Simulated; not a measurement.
Read the following structure.

```
CELL_PARAMETERS angstrom
3.47141 0.00000 0.00000
1.73405 3.02014 0.00000
0.00900 1.92704 8.84197
ATOMIC_POSITIONS crystal
Hg 0.50000 0.00000 0.50000
```

Q: Say what kind of structure these coordinates give.

A: The element is mercury. The cell holds one atom. Hg is linked to six Hg at 3.47 to 3.48 Å. The contacts within bonding distance build Hg layers parallel to (001).

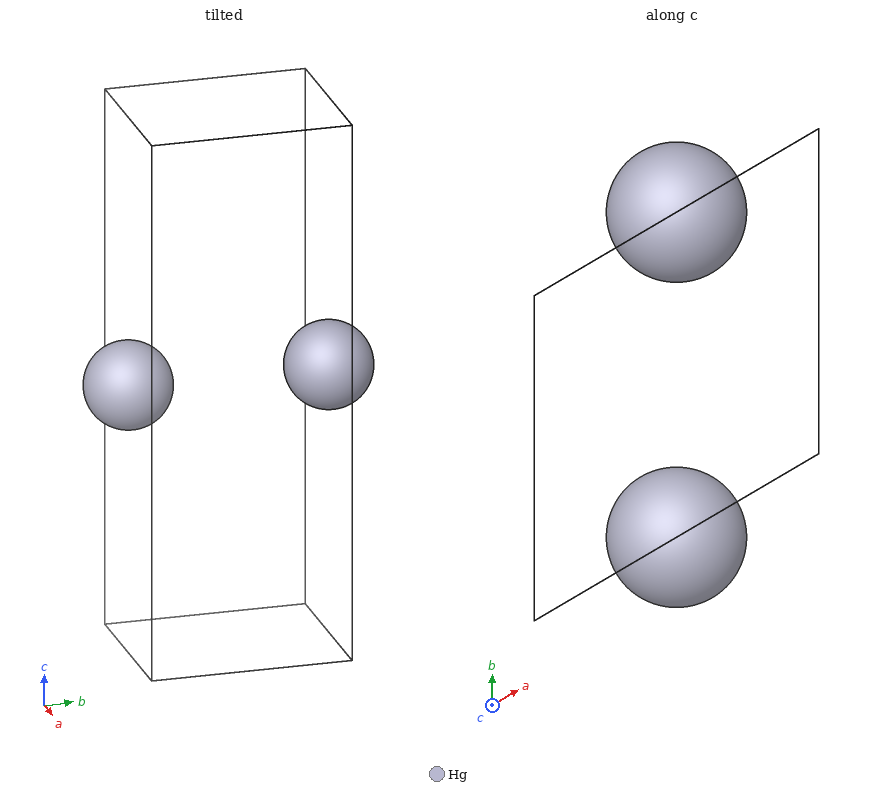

View slightly off an axis and along the c axis, drawn as a spheres-only model. The frame is the simulation cell; atoms at its boundary are shown with their periodic copies. Colours: mercury light grey.

Source of the structure: a structure listed in the Materials Project. Earlier steps of the study may have refined or changed the cell and positions. It went into a calculation with the program.

Timing: the PBE single point behind this took 7.7 s on one thread (processor not recorded). The command was `dft run input.yaml --threads 1 --pin off --max-ram 1331MiB --backend cpu --events-out ev --progress --plain --runs-dir out`. The program was a development build.
